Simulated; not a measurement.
**WO₂: density, localisation and related maps**

Input

```
crystal:
  lattice:
    - [4.9966657511, 0.0, 0.0]
    - [0.0, 4.9966657511, 0.0]
    - [0.0, 0.0, 2.7000042461]
  atoms:
    - { symbol: W, position: [0.0, 0.0, 0.0] }
    - { symbol: W, position: [0.5, 0.5, 0.5] }
    - { symbol: O, position: [0.2804463552, 0.2804463552, 0.0] }
    - { symbol: O, position: [0.2195536448, 0.7804463552, 0.5] }
    - { symbol: O, position: [0.7195536448, 0.7195536448, 0.0] }
    - { symbol: O, position: [0.7804463552, 0.2195536448, 0.5] }
basis:
  ecutwfc: 420
kpoints:
  mp_grid: { grid: [8, 8, 14] }
  band_path:
    path:
      - [[0.0, 0.0, 0.0], [0.0, 0.5, 0.0], [0.5, 0.5, 0.0], [0.0, 0.0, 0.0], [0.0, 0.0, 0.5], [0.0, 0.5, 0.5], [0.5, 0.5, 0.5], [0.0, 0.0, 0.5]]
      - [[0.0, 0.5, 0.0], [0.0, 0.5, 0.5]]
      - [[0.5, 0.5, 0.0], [0.5, 0.5, 0.5]]
    npoints: 10
hamiltonian:
  xc: pbe
scf:
  occupations: { method: gaussian, width: 0.1 }
output:
  forces: true
  stress: true
  eigenvalues: true
  populations: true
  dos: { projected: true, de: 0.02 }
  bader: false
  write_density: true
  write_potential: true
  elf: true
  volumetric_format: npy
magnetization:
  noncollinear: true
  spin_orbit: true
```

Launched as:

```sh
dft run input.yaml --threads 1 --pin off --max-ram 2560MiB --backend cpu --events-out ev --progress --plain --runs-dir out
```

Below, planes, directions and counts refer to the conventional cell (a = 5.00 Å, b = 5.00 Å, c = 2.70 Å, α = 90.00°, β = 90.00°, γ = 90.00°).

Space group P4₂/mnm.

All numbers below come from an electronic-structure code, DFT PBE, spin-orbit coupling, plane waves, PAW.

Core electrons are frozen (PAW), and the valence fields are smoothed inside the atomic spheres.

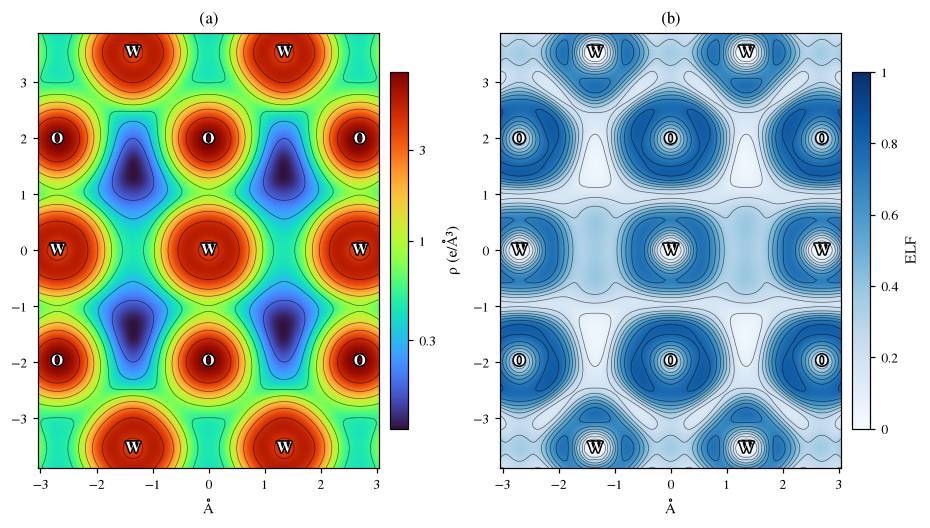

Figure 1. (a) valence pseudo-density; (b) electron localisation function on the (11̄0) plane of the conventional cell.

Question: What do the fields say about this system?

Answer: Atoms in the plane: W and O.
W–O (1.98 Å): ρ is about 0.88 e/Å³ halfway; the ELF peaks at about 0.85 in the valence shell of O, 0.6 Å from its nucleus, and drops to about 0.20 between the two atoms.
W–W (2.70 Å): the density is about 0.45 e/Å³ at the midpoint; the ELF is about 0.35 at the midpoint.
W–O (2.06 Å): ρ is about 0.73 e/Å³ halfway; the ELF peaks at about 0.80 in the valence shell of O, 0.6 Å from its nucleus, and is about 0.15 at the midpoint.
Between the atoms the lowest density in this plane is 0.1 e/Å³.
The features right at W lie inside the PAW spheres, where the map follows smoothed inner orbitals and isn't to be read closely.

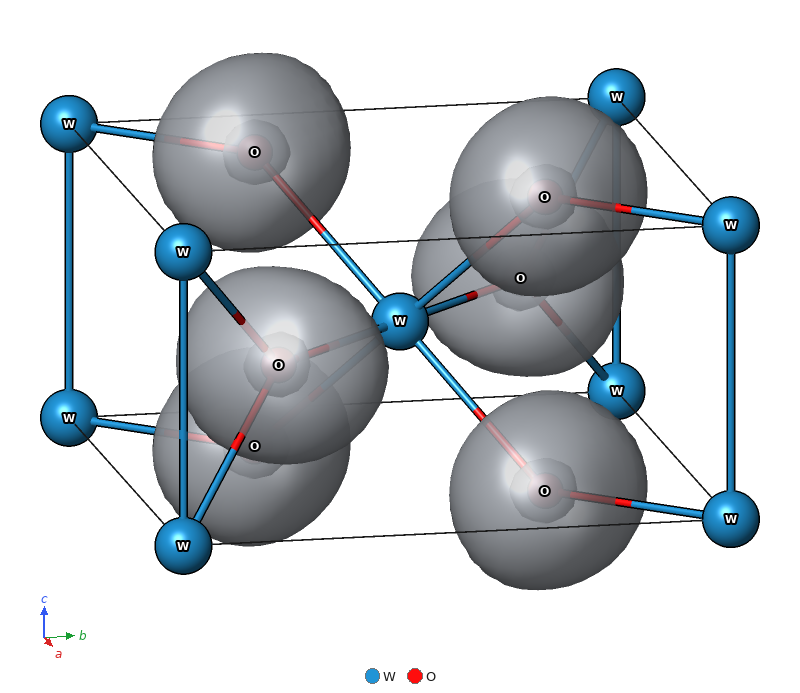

Figure 2. Isosurface of the ELF at 0.6 (grey), seen at an oblique angle. Only the valence region is drawn (cores and ρ < 0.01 e/Å³ removed). Sticks mark near contacts.

Question: Describe the localisation domains.

Answer: The surface consists of four regions wrapped around O (the valence shell of each), counted in one cell of 6 atoms. Any copies at cell faces, edges or corners count once.

Question: Does the calculation make it a metal, or give it a gap?

Answer: It has no gap at the Fermi level in this calculation; for some compounds with open d or f shells that is a failure of the functional, or of the magnetic order tried, and not a property.

Time and hardware: the PBE single point with spin-orbit coupling behind this (6 atoms in its input) took 4.4 min of wall time on one thread of Arm Neoverse V1. The host was shared with other jobs. The program was a development build.
